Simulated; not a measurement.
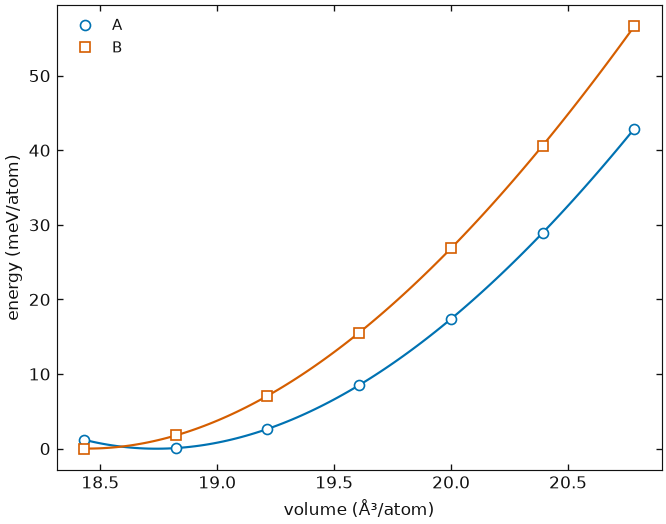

The figure compares two calculations of the energy against volume, each curve from its own zero. The first is for Ge, space group Cmmm (No. 65).

The cell holds 1 atom.

Calculation: plane-wave DFT, no spin polarisation; energies at scaled volumes of the given cell, shape and fractions fixed, counted from the fit's minimum, third-order Birch-Murnaghan fit. Level: PBEsol.

- k mesh: 11×11×10
- occupations: Fermi–Dirac
- smearing width: 0.05 eV
- potentials: built-in PAW
- wave cutoff: 420 eV
- density cutoff: 1680 eV

In the second, the level changes from PBEsol to r2SCAN. The second calculation uses wave cutoff 500.0 eV.

Question: Which of A and B is the second calculation, and what did the change do?

Answer: A. The equilibrium volume rises from 18.45 to 18.74 Å³/atom (+1.6 %) and the bulk modulus falls from 76.4 to 73.5 GPa (−3.8 %).

For PBEsol, limits of the calculation: the fit and the printed pressures may not fully agree, or the minimum may lie near the end of the range; the atomic fractions, and in a volume scan the shape, are frozen while scaling, which makes layered, chain and framework solids too stiff.

For r2SCAN, limits of the calculation: the atomic fractions, and in a volume scan the shape, are frozen while scaling, which makes layered, chain and framework solids too stiff.

V0 and the bulk modulus come from third-order Birch–Murnaghan fits.

Wall times: PBEsol single point (7 runs), 3.3 to 6.4 s each; r2SCAN single point (7 runs), 6.6 to 10 s each; PBEsol equation of state, 31 s; r2SCAN equation of state, 56 s. They ran on 2 threads of Intel Xeon at 2.5 GHz (Skylake/Cascade Lake). The times give a sense of scale, and aren't a controlled comparison. The hosts were shared, and the program was a development build.
